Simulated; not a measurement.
The coordinates of a crystal:

```
Ta N
1.0
     3.01152    0.00000    0.00000
    -1.50576    2.60805    0.00000
     0.00000    0.00000    2.94780
Ta N
1 1
Direct
  0.33333 0.66667 0.50000
  0.00000 0.00000 0.00000
```

**Characterise the structure given above.**

The formula is TaN. Space group: P-6m2 (No. 187). Lattice: primitive hexagonal. It adopts the structure known as tungsten carbide (WC) type. It has 2 atoms to the cell (1 Ta, 1 N). Ta is coordinated by eight Ta and six N (2.95 to 3.01 Å to Ta, 2.28 Å to N). About every N there are six Ta in a trigonal prismatic arrangement at 2.28 Å. The bonds build a three-dimensional framework.

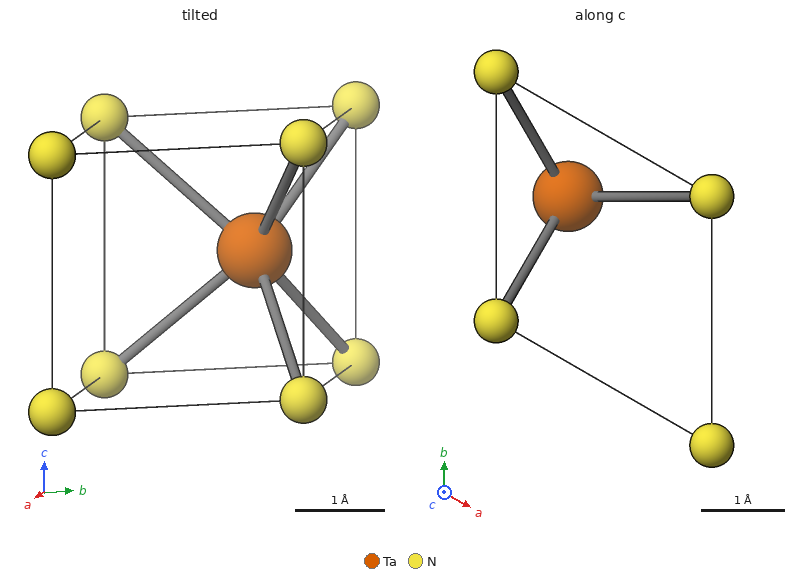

An orthographic ball-and-stick view of the structure, slightly off an axis and along the c axis. The edges of the conventional unit cell are marked.

Its origin is a structure based on an entry of the Crystallography Open Database. It was relaxed at fixed volume with the program, DFT PBE, scalar-relativistic, plane waves, PAW.

At this level of theory the cell isn't at rest (stretched, at -17 GPa), so its distances can differ from those at equilibrium, the more so the softer the solid.

The PBE fixed-volume relaxation behind this (2 atoms in its input) took 59 s of wall time on one thread of AMD EPYC 7R43 (Zen 3), with a peak memory of 0.47 GiB. The command was `dft run input.yaml --threads 1 --pin off --max-ram 2560MiB --backend cpu --events-out ev --progress --plain --runs-dir out`. The host was shared with other jobs. The program was a development build.
